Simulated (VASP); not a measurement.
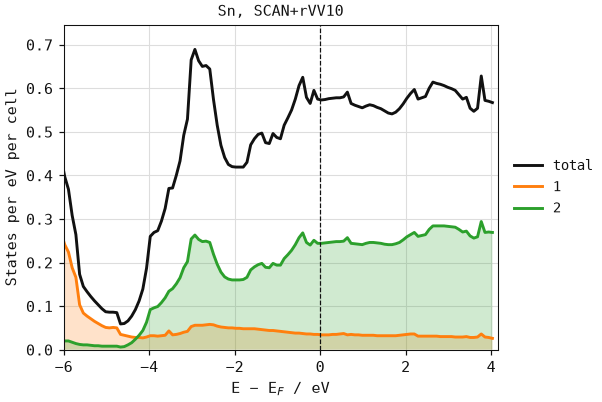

Density of states. Energies are counted from the Fermi level. The partial curves are projected inside the PAW spheres; the rest of the total lies in parts that aren't drawn and between the spheres.

System: bcc Sn, space group Im-3m, 1 atom in the primitive cell; cubic a = 3.789 Å.

Level of theory: SCAN+rVV10, VASP PAW PBE potentials, release 64 (Sn_d), no spin polarisation, no spin-orbit coupling, 10×10×10 k mesh in the self-consistent step, 520 eV cutoff, tetrahedron occupations; code VASP 6.6.1.

> The numbered curves are projections. Which is which? The candidates: Sn p, Sn s.

1 is Sn s; 2 is Sn p.

> What is the density of states at the Fermi level?

It is a metal. The density of states at the Fermi level is about 0.58 per eV and cell (mean within 0.25 eV).

The density of states comes from the program's own step for it, whose mesh and broadening can differ from those of the self-consistent step. The PAW data sets were made with another functional. Spin-orbit coupling is left out, which matters for Sn. This isn't the form of Sn at room conditions, which is tetragonal (white tin).

The VASP run behind this took 43 s (wall time) on one MPI rank of Intel Xeon 6975P-C (Granite Rapids). Launch command: `mpirun -np 1 vasp_std > vasp.out`. The host was shared, so the time is rough.
